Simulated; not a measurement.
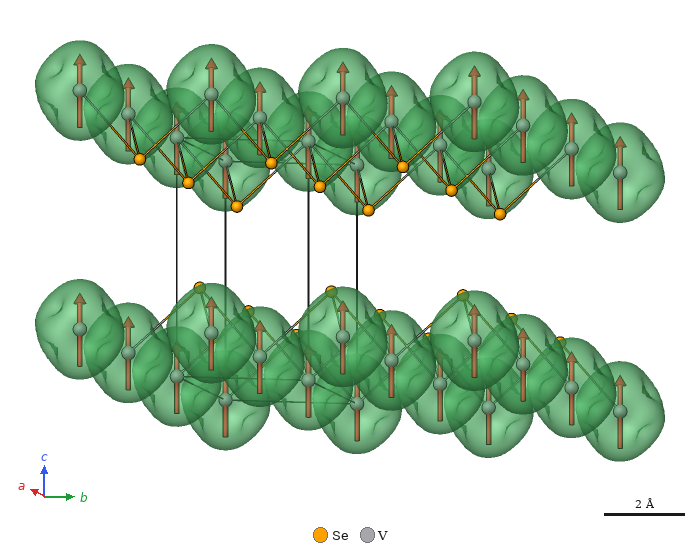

VSe$_{2}$. Isosurface of the size of the magnetisation density at 0.015 e/Å³ (green), with the spin moments of the magnetic sites as arrows; seen at an oblique angle.

Space group P-3m1; computed pressure about −5 GPa in this cell.

Level of theory: Kohn-Sham DFT of a periodic cell, LDA, spin-orbit coupling, built-in PAW.

How are the spin moments arranged, and how large are they?

Answer. Spin moments: V 0.4 μB. There is one magnetic site in the cell, along [0 0 1] of the cell.

Timing: the LDA band structure with spin-orbit coupling behind this needed 36 s of wall time on 2 threads of AMD EPYC 9R14 (Zen 4). Shared host; development build.
